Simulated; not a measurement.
System: Al₂Cu, space group P4/mmm (No. 123).

Structure:
```
CELL_PARAMETERS angstrom
0.00000 -4.08803 0.00000
0.00000 0.00000 -2.85133
12.26408 0.00000 0.00000
ATOMIC_POSITIONS crystal
Al 0.00000 0.50000 0.08332
Al 0.00000 0.50000 0.41665
Al 0.00000 0.50000 0.74998
Al 0.50000 0.50000 0.91665
Al 0.50000 0.50000 0.24998
Al 0.50000 0.50000 0.58332
Cu 0.00000 0.00000 0.24998
Cu 0.00000 0.00000 0.58332
Cu 0.00000 0.00000 0.91665
```

Calculation: rigid opening of a crystal across a plane by lengthening cell vector c along the normal, one cut a cell, unrelaxed, by plane-wave density functional theory with PAW datasets, free energies less that of the undisturbed cell; scalar-relativistic. Level: r2SCAN, no spin polarisation.

wave cutoff 500 eV; k mesh 11×16×4; occupations Gaussian; smearing width 0.15 eV; k shift (0, 0, 0) (mesh steps); start relaxed; height of the cut 0 (fraction of cell vector c).

Predict the separation energy and traction against opening. The opening takes the values 0.0, 0.5, 1.0, 3.0 Å.

The separation energy rises from 0.0 mJ/m² at opening 0.0 Å to 2285.4 mJ/m² at 3.0 Å. The traction goes from −0.26 GPa at opening 0.0 Å to 0.84 GPa at 3.0 Å, not monotonically, with a high of 18.07 GPa at 0.5 Å.

| opening (Å) | separation energy (mJ/m²) | traction (GPa) |
| --- | --- | --- |
| 0.0 | 0.0 | −0.26 |
| 0.5 | 609.1 | 18.07 |
| 1.0 | 1425.9 | 13.09 |
| 3.0 | 2285.4 | 0.84 |

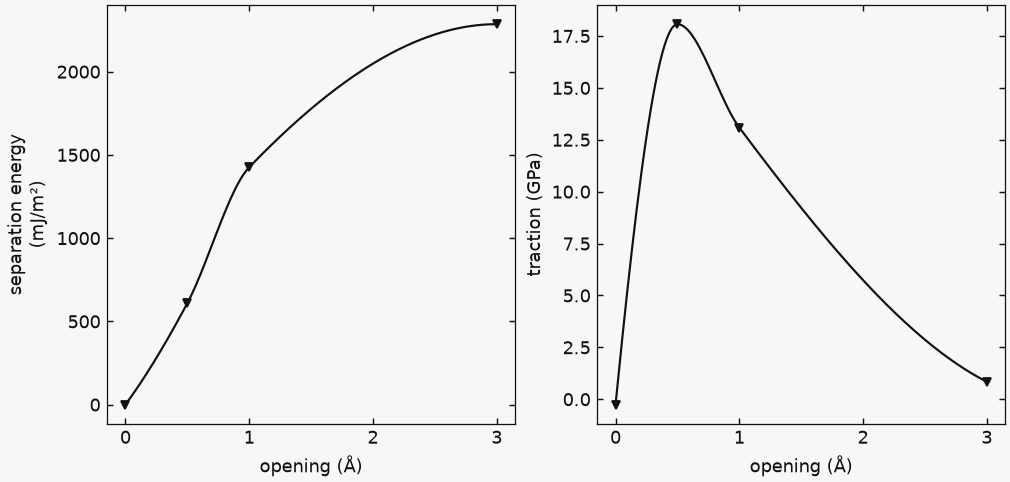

Run times: 4 of the runs behind this (r2SCAN single point; inputs of 9 atoms) took 2.7 to 3.6 min of wall time each, on 2 threads of Intel Xeon at 2.5 GHz (Skylake/Cascade Lake). Launch command: `dft run input.yaml --threads 2 --pin off --max-ram 5120MiB --backend cpu --events-out ev --progress --plain --runs-dir out`. The hosts were shared with other jobs. The program was a development build.
